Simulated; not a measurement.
## Electronic structure of TaN in real space

Input file:

```
crystal:
  lattice:
    - [0.0, 2.1823877491, 2.2595612725]
    - [2.1823877491, 0.0, 2.2595612725]
    - [2.1823877491, 2.1823877491, 0.0]
  atoms:
    - { symbol: Ta, position: [0.498417192, 0.501582808, 0.501582808] }
    - { symbol: "N", position: [0.02044733, -0.02044733, -0.02044733] }
basis:
  ecutwfc: 520.0
kpoints:
  mp_grid: { grid: [18, 18, 18] }
hamiltonian:
  xc: pbe
  pseudopotentials: { kind: paw, paw: { folder: soft_1 } }
scf:
  occupations: { method: gaussian, width: 0.15 }
output:
  forces: true
  stress: true
  eigenvalues: true
  write_density: true
  write_potential: true
  elf: true
  volumetric_format: npy
```

Launched as:

```sh
dft run input.yaml --threads 1 --pin off --max-ram 2048MiB --backend cpu --events-out ev --progress --plain --runs-dir out
```

Below, planes, directions and counts refer to the conventional cell (a = 4.36 Å, b = 4.52 Å, c = 4.36 Å, α = 90.00°, β = 90.00°, γ = 90.00°).

Space group Fmm2; changed on purpose from its base cell (mode 4 frozen in at -0.090 Å, strain +e along z and -e/2 along x and y +0.0233); not relaxed (largest force 0.9 eV/Å); computed pressure about 3 GPa in this cell; PAW files of the earlier set (soft_1).

Level of theory: DFT PBE, scalar-relativistic, plane waves, PAW.

In a PAW calculation such maps are meaningful between the atoms, not at the nuclei.

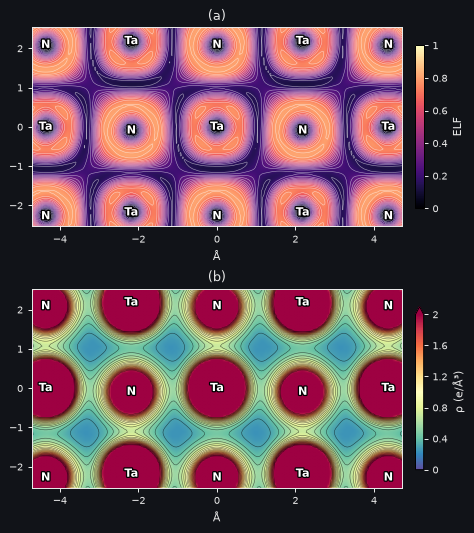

Figure 1. (a) electron localisation function; (b) valence pseudo-density on the (010) plane of the conventional cell.

Q: Describe what can be read from this map.

A:
- The plane passes through Ta and N nuclei.
- Ta–N (2.09 Å): ρ is about 0.72 e/Å³ halfway; the ELF peaks at about 0.80 in the valence shell of N, 0.6 Å from its nucleus, and is about 0.20 at the midpoint (no shared electron pair shows on this line).
- Ta–Ta (3.09 Å): ρ is about 0.24 e/Å³ halfway; the ELF is about 0.20 at the midpoint: no shared electron pair shows on this line.
- Ta–N (2.18 Å): ρ at the midpoint is about 0.56 e/Å³; the ELF peaks at about 0.80 in the valence shell of N, 0.7 Å from its nucleus, and is about 0.15 at the midpoint; no localised pair shows between them.
- Ta–N (2.28 Å): the density is about 0.45 e/Å³ at the midpoint; the ELF peaks at about 0.80 in the valence shell of N, 0.7 Å from its nucleus, and is about 0.15 at the midpoint; no localised pair shows between them.
- Between the atoms the lowest density in this plane is 0.24 e/Å³.
- The features right at Ta lie inside the PAW spheres, where the map follows smoothed inner orbitals and isn't to be read closely.

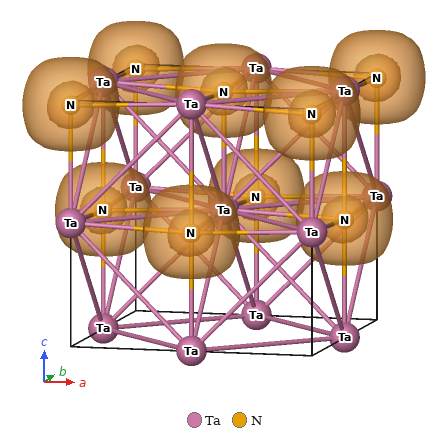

Figure 2. Isosurface of the electron localisation function at 0.65 (orange), seen slightly off an axis. Core shells and regions of very low density are left out. Sticks mark near contacts.

Q: Identify the bonds, lone pairs and shells in this picture.

A: At this value the surface marks out four regions wrapped around N (the valence shell of each), counted in one cell of 8 atoms. Any copies at cell faces, edges or corners count once.

Q: Does the calculation give a band gap?

A: It has no gap at the Fermi level in this calculation; for some compounds with open d or f shells that is a failure of the functional, or of the magnetic order tried, and not a property.

The PBE single point behind this (2 atoms in its input) needed 35 s on one thread of Intel Xeon Platinum 8259CL (Skylake/Cascade Lake), with a peak memory of 0.69 GiB. The host was shared with other jobs. The program was a development build.
